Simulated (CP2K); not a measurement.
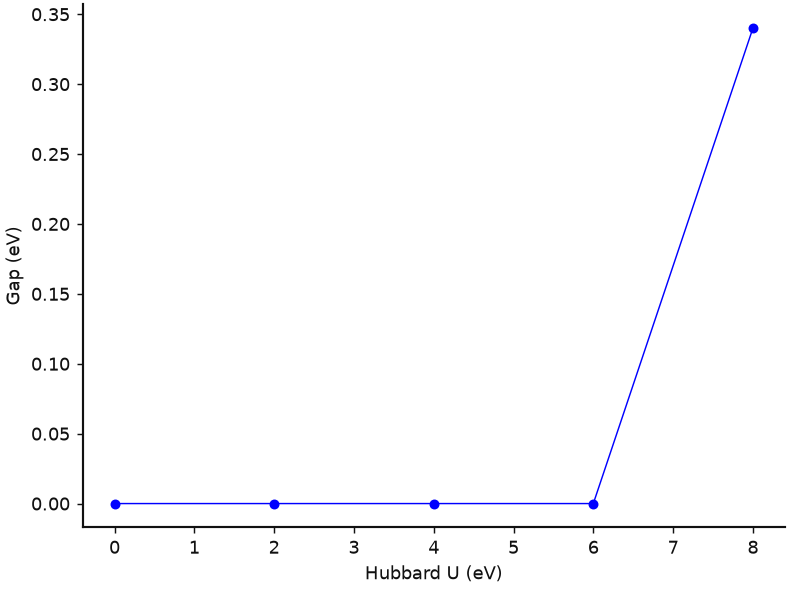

Band gap on the k mesh against U.

System: rocksalt YSb, space group Fm-3m, 2 atoms in the primitive cell; cubic a = 6.190 Å. A Hubbard U on Y d is varied. Method: PBEsol, GTH_POTENTIALS Sb GTH-PBE-q5, Y GTH-PBE-q11; DZVP-MOLOPT-SR-GTH basis, no spin polarisation, no spin-orbit coupling, 6×6×6 k mesh, Fermi-Dirac smearing of 0.05 eV (CP2K 2026.2).

> What does U do to the gap?

At U = 0 eV there is no gap on the mesh; one opens between U = 6 and 8 eV and reaches 0.34 eV at U = 8 eV.

| U (eV) | gap (eV) |
| --- | --- |
| 0 | none |
| 2 | none |
| 4 | none |
| 6 | none |
| 8 | 0.34 |

The potentials were made for another functional. The basis of atomic orbitals isn't converged, which shifts gaps and empty levels. Spin-orbit coupling is left out, which matters for Sb. The U is typed as a test and isn't derived for this compound. U without spin polarisation on a metal has little footing. The size of a U depends on the program's projectors, so values don't carry over to other programs.

Wall time of the runs with 2 atoms in the input: PBEsol single point, 53 s; PBEsol+U single point (4 runs), 55 to 58 s each. They ran on one thread of Arm Neoverse V2. Launch command: `OMP_NUM_THREADS=1 cp2k.psmp -i ysb_scf.inp -o ysb_scf.out`. This isn't a like-for-like benchmark. The hosts were shared, so the times are rough.
